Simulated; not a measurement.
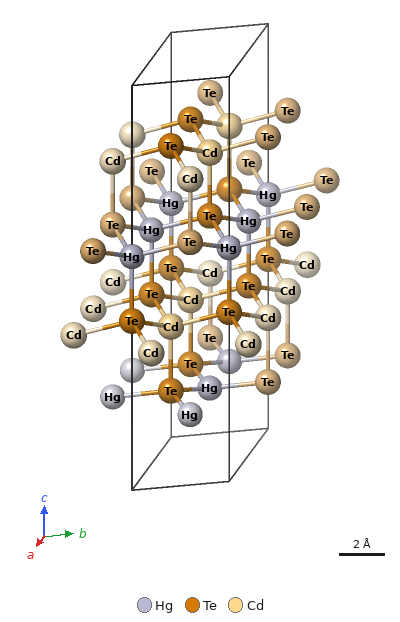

Figure 1. The structure as given in the input (ball-and-stick view of the 2 × 1 repeat of the cell, with the vacuum cut short, seen slightly off an axis; neighbours outside the cell are drawn fainter). An atom can appear more than once, as a periodic image.

Band-structure calculation, with input and output: CdHgTe2 (part 1 of 2)

- system: CdHgTe2 (slab, 8 atoms in the cell)
- method: DFT PBEsol, scalar-relativistic, plane waves, PAW, no spin polarisation

The structure derives from a Materials Project entry. It belongs to a series of runs on one base structure; here: bands of the relaxed slab.

The program's output:
```
scf.n_extra_bands = 22 over 72 filled bands (N_el = 144.0): the run solves 94 bands
Engine: dft, x86_64-unknown-linux-gnu
Pseudopotentials: kind: paw
Pseudopotential: Hg, paw, valence charge 20, recommended cutoff 420 eV (normal), Hg.paw
Pseudopotential: Te, paw, valence charge 16, recommended cutoff 420 eV (normal), Te.paw
Pseudopotential: Cd, paw, valence charge 20, recommended cutoff 420 eV (normal), Cd.paw
Functional definition: PBEsol
  exchange = pbesol_x
  correlation = pbesol_c
Crystal: 8 atoms, lattice volume = 497.665 Å³
Basis set: ecut = 420 eV, 9757 PW (Γ), exchange–correlation on 64×64×384 points (8 copies of the dense FFT grid, shifted against one another)
Bands: 94, of which v1, the nominal top of the filled ones, is band 72 counted from 1 (71 counted from 0)
Symmetry: 6 space group operations
Space group: P3m1 (ITA 156), of the structure as read, at distance tolerance 7.9e-5 Å
k-points: 12 of 81 (time reversal used)
Non-local potential: Hg, projectors of the file, l = 0: 3, l = 1: 2, l = 2: 2, l = 3: 1
Non-local potential: Te, projectors of the file, l = 0: 2, l = 1: 2, l = 2: 2, l = 3: 2
Non-local potential: Cd, projectors of the file, l = 0: 3, l = 1: 2, l = 2: 2, l = 3: 1
PAW form: soft (Blöchl's): semilocal exchange-correlation on the pseudo side does not see the compensation charge
PAW frozen core: Hg, regenerated for the run's functional, and the local potential with it (the file was generated under x = pbe(κ = 0.804, μ = 0.2195149727645171), c = pbe(β = 0.06672455060314922))
PAW frozen core: Te, regenerated for the run's functional, and the local potential with it (the file was generated under x = pbe(κ = 0.804, μ = 0.2195149727645171), c = pbe(β = 0.06672455060314922))
PAW frozen core: Cd, regenerated for the run's functional, and the local potential with it (the file was generated under x = pbe(κ = 0.804, μ = 0.2195149727645171), c = pbe(β = 0.06672455060314922))
PAW one-centre angular grid: Hg, 590 points (default); XC on 64 Gauss nodes
PAW one-centre angular grid: Te, 590 points (default); XC on 64 Gauss nodes
PAW one-centre angular grid: Cd, 590 points (default); XC on 64 Gauss nodes
Initial density: superposition of atomic densities (neutral atoms: chi_scale 0, normalization atom), corrected by the library's trained network
Initial wavefunctions: pseudopotential atomic-orbital guess
Functional: x = pbesol(κ = 0.804, μ = 0.12345679012345678), c = pbesol(β = 0.046)
SCF iter   1: F=—  HF=-71311.237623 eV  |F-HF|=—  |Δ(HF+E_count)|=         —  Δρ=3.16e-3  dr2=1.47e0  ethr=1.77e-3  p=-0.185 e·Å  D=-6.71e-2 V/Å  ΔV_dip=1.82 eV  dr2_dipole=1.19e0  V_vac-E_F(+/−)=5.71/3.89 eV  ⟨swp⟩=10.0  Hψ=5544  notcnv=0  defer=70
efield: sawtooth ramp at fractional position 0.9856 (placed from the atoms, in the widest stretch of the axis that holds none; the zero of the levels goes with the place), width 0.0400; the density the first Hamiltonian is built on has a dipole p = -0.185 e·Å; the dipole correction subtracts the counter field D = -6.71e-2 V/Å, which shifts the + side's vacuum level by +1.82 eV against the − side's; the planar-averaged density in the ramp window peaks in size at 2.1e-5 e/Å³
preconditioner: auto → LDOS  [insulator: Δε(μ)=0.141 eV  Ē_g=11.403 eV  σ=0.100 eV  W_gap=0.57  n_scr=96 (ndim 8)  ℏωp=14.1 eV  f_vac=0.480  D(μ)=0.78/eV (n_scr^D=4)  ε∞_Penn≈2.5  β→1.0]
SCF iter   2: F=—  HF=-71311.289239 eV  |F-HF|=—  |Δ(HF+E_count)|=   5.16e-2  Δρ=5.68e-3  dr2=6.11e0  ethr=1.02e-3  p=-0.361 e·Å  D=-1.31e-1 V/Å  ΔV_dip=3.57 eV  dr2_dipole=4.93e0  V_vac-E_F(+/−)=6.26/2.70 eV  ⟨swp⟩=2.6  Hψ=1430  notcnv=0  defer=204  recentre
SCF iter   3: F=—  HF=-71311.171591 eV  |F-HF|=—  |Δ(HF+E_count)|=   1.18e-1  Δρ=1.30e-3  dr2=2.42e-1  ethr=1.02e-3  p=-0.232 e·Å  D=-8.42e-2 V/Å  ΔV_dip=2.29 eV  dr2_dipole=2.06e-1  V_vac-E_F(+/−)=5.89/3.61 eV  ⟨swp⟩=2.1  Hψ=1372  notcnv=0  defer=129
SCF iter   4: F=—  HF=-71311.157798 eV  |F-HF|=—  |Δ(HF+E_count)|=   1.38e-2  Δρ=7.55e-4  dr2=7.49e-2  ethr=1.68e-4  p=-0.267 e·Å  D=-9.70e-2 V/Å  ΔV_dip=2.64 eV  dr2_dipole=5.62e-2  V_vac-E_F(+/−)=5.99/3.35 eV  ⟨swp⟩=1.0  Hψ=1276  notcnv=0  defer=164
SCF iter   5: F=—  HF=-71311.153614 eV  |F-HF|=—  |Δ(HF+E_count)|=   4.18e-3  Δρ=4.81e-4  dr2=4.10e-2  ethr=5.20e-5  p=-0.272 e·Å  D=-9.87e-2 V/Å  ΔV_dip=2.68 eV  dr2_dipole=3.68e-2  V_vac-E_F(+/−)=6.00/3.32 eV  ⟨swp⟩=1.1  Hψ=962  notcnv=0  defer=171
SCF iter   6: F=—  HF=-71311.150475 eV  |F-HF|=—  |Δ(HF+E_count)|=   3.14e-3  Δρ=3.35e-4  dr2=2.14e-2  ethr=2.85e-5  p=-0.285 e·Å  D=-1.04e-1 V/Å  ΔV_dip=2.82 eV  dr2_dipole=1.71e-2  V_vac-E_F(+/−)=6.01/3.19 eV  ⟨swp⟩=1.2  Hψ=939  notcnv=0  defer=171
SCF iter   7: F=—  HF=-71311.148641 eV  |F-HF|=—  |Δ(HF+E_count)|=   1.83e-3  Δρ=1.85e-4  dr2=3.16e-3  ethr=1.49e-5  p=-0.293 e·Å  D=-1.07e-1 V/Å  ΔV_dip=2.90 eV  dr2_dipole=2.00e-3  V_vac-E_F(+/−)=6.03/3.13 eV  ⟨swp⟩=1.8  Hψ=956  notcnv=0  defer=171
SCF iter   8: F=—  HF=-71311.148682 eV  |F-HF|=—  |Δ(HF+E_count)|=   4.13e-5  Δρ=1.73e-4  dr2=6.33e-3  ethr=2.19e-6  p=-0.301 e·Å  D=-1.09e-1 V/Å  ΔV_dip=2.97 eV  dr2_dipole=4.99e-3  V_vac-E_F(+/−)=6.05/3.08 eV  ⟨swp⟩=1.3  Hψ=1318  notcnv=0  defer=179
SCF iter   9: F=—  HF=-71311.148371 eV  |F-HF|=—  |Δ(HF+E_count)|=   3.11e-4  Δρ=7.07e-5  dr2=1.10e-3  ethr=2.19e-6  p=-0.299 e·Å  D=-1.09e-1 V/Å  ΔV_dip=2.95 eV  dr2_dipole=9.14e-4  V_vac-E_F(+/−)=6.04/3.09 eV  ⟨swp⟩=1.0  Hψ=968  notcnv=0  defer=179
SCF iter  10: F=—  HF=-71311.148308 eV  |F-HF|=—  |Δ(HF+E_count)|=   6.36e-5  Δρ=1.68e-5  dr2=2.38e-5  ethr=7.67e-7  p=-0.296 e·Å  D=-1.08e-1 V/Å  ΔV_dip=2.93 eV  dr2_dipole=1.66e-5  V_vac-E_F(+/−)=6.03/3.10 eV  ⟨swp⟩=1.1  Hψ=940  notcnv=0  defer=179
SCF iter  11: F=—  HF=-71311.148661 eV  |F-HF|=—  |Δ(HF+E_count)|=   3.53e-4  Δρ=9.46e-6  dr2=1.08e-5  ethr=1.65e-8  p=-0.296 e·Å  D=-1.08e-1 V/Å  ΔV_dip=2.93 eV  dr2_dipole=8.77e-6  V_vac-E_F(+/−)=6.03/3.10 eV  ⟨swp⟩=2.0  Hψ=1068  notcnv=0  defer=179
SCF iter  12: F=-71311.148660 eV  HF=-71311.148660 eV  |F-HF|=1.29e-7  |Δ(HF+E_count)|=   6.35e-7  Δρ=1.97e-6  dr2=9.17e-8  ethr=6.94e-11  p=-0.296 e·Å  D=-1.08e-1 V/Å  ΔV_dip=2.93 eV  dr2_dipole=6.47e-8  V_vac-E_F(+/−)=6.03/3.10 eV  ⟨swp⟩=20.5  Hψ=10016  notcnv=0
SCF 1 converged in 12 iterations: F = -71311.148660 eV  dr2 = 9.17e-8
  greatest PAW one-centre occupation: 1.000 electrons in one spin orbital (limit 2), on the Cd atom at site 6 (counted from 0), in its partial waves of l = 0
```

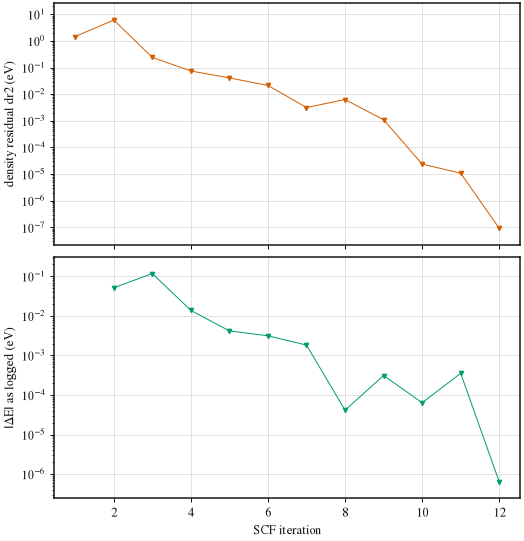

Figure 2. Convergence of the self-consistent field: density residual dr2 and size of the energy change against the SCF iteration. The residual falls unevenly and jumps up by a factor of two or more 2 times on the way down.

```
NSCF: frozen V_eff on 37 k-points
efield: sawtooth ramp at fractional position 0.9856 (kept from the solve that this one continues, or follows in the run), width 0.0400; the density the first Hamiltonian is built on has a dipole p = -0.296 e·Å; the dipole correction subtracts the counter field D = -1.08e-1 V/Å, which shifts the + side's vacuum level by +2.93 eV against the − side's; the planar-averaged density in the ramp window peaks in size at 5.5e-6 e/Å³
SCF converged after 12 iterations
Free energy (F): -71311.148660 eV
Harris-Foulkes:  -71311.148660 eV  (|F-HF|=1.29e-7)
Internal energy: -71311.145122 eV  (E = F + TS)
E sigma→0 (E₀):  -71311.146891 eV
Entropy (-TS):   -0.003538 eV (-0.442 meV/atom)
Fermi energy:    2.473183 eV
Dipole field:    D = -0.108005 V/Å  (p = -0.297043 e·Å, saw-weighted, corrected)
Work function:   Φ+ = 6.0338 eV   Φ− = 3.0993 eV
Levels:          The Fermi level and band energies are counted from a zero that moves with the ramp; work functions are not
--- Per-component energies (eV) ---
  E_band       = -3992.126811
  E_kinetic    = 2941.287339
  E_local      = -121029.658464  (includes V_loc(G=0)·N_el)
  E_nonlocal   = -1006.387288
  E_hartree    = 59986.923817
  E_xc         = -1280.911718
  E_vxc        = -1380.263867  (∫ρ·V_xc dr)
  E_paw        = -45968.114647  (= ΣΔE_a)
  E_vpaw       = -3488.048751  (= ΣTr[D̂ρ^β])
  E_aug_tail   = 0.001132  (compensation charges beyond the density's cutoff)
  E_efield     = 0.016041  (sawtooth field / dipole correction)
  E_vefield    = -2.897635  (∫n·V_field dr)
  E_ewald      = 35042.858183
  E_core_change = 2.840483  (= ΣΔE_core)
  E_smearing   = -0.003538  (= −TS)
  E_closure    = 0.000000  (closes the sum)
  Σ components = -71311.148660   (vs F -71311.148660, Δ=0.00e0)
--- Forces (eV/Å), atoms counted from 1 ---
  atom   1  Hg     0.00000000    -0.00000000    -0.00229957
  atom   2  Te     0.00000000     0.00000000     0.00257471
  atom   3  Cd     0.00000000    -0.00000000    -0.00904235
  atom   4  Te     0.00000000     0.00000000     0.00897450
  atom   5  Hg     0.00000000    -0.00000000    -0.00788318
  atom   6  Te     0.00000000     0.00000000     0.00586179
  atom   7  Cd    -0.00000000    -0.00000000     0.00333198
  atom   8  Te     0.00000000     0.00000000    -0.00152014
  max |Σ_I F_I| component: 2.26e-6 eV/Å
--- Band table (eV; the first three rows and the last of 12) ---
  k-point 0: bands = ["-113.9146", "-112.4229", "-100.5730", "-99.1611", "-62.3256", "-62.3256", "-62.2901", "-61.6862", "-61.6539", "-61.6539", "-60.8268", "-60.8268", "-60.8096", "-60.2658", "-60.2438", "-60.2438", "-35.5655", "-35.5655", "-35.4707", "-35.4707", "-35.4528", "-34.4600", "-34.4600", "-34.4275", "-34.4275", "-34.4237", "-34.0921", "-34.0921", "-34.0310", "-34.0310", "-34.0187", "-33.0019", "-33.0019", "-32.8992", "-32.8992", "-32.8684", "-10.8381", "-9.4760", "-9.0716", "-7.7917", "-6.8154", "-6.8154", "-6.5967", "-6.5967", "-6.5849", "-6.4680", "-6.4680", "-5.7098", "-5.7098", "-5.5416", "-5.3776", "-5.3776", "-5.1578", "-5.1470", "-5.1470", "-4.7866", "-4.7866", "-4.3304", "-4.2562", "-4.2562", "-2.4361", "-1.4093", "0.0826", "0.6213", "0.6213", "0.8278", "1.1412", "1.1412", "1.7458", "2.0612", "2.0612", "2.6989", "2.6989", "2.9331", "2.9743", "4.4348", "4.6078", "5.8264", "5.8264", "6.1220", "6.3630", "6.4038", "6.4038", "7.1979", "7.1979", "7.4287", "7.6261", "7.9567", "7.9567", "8.0263", "8.3622", "8.8334", "9.3875", "9.6950"]
```

Cost: a run of the PBEsol single point behind this (8 atoms in its input) took 86 s (wall time) on 4 threads of Arm Neoverse V2, with a peak memory of 1.9 GiB. Launch command: `dft run input.yaml --threads 4 --pin off --max-ram 9216MiB --backend cpu --events-out ev --progress --plain --runs-dir out`. The host was shared with other jobs. The program was a development build.
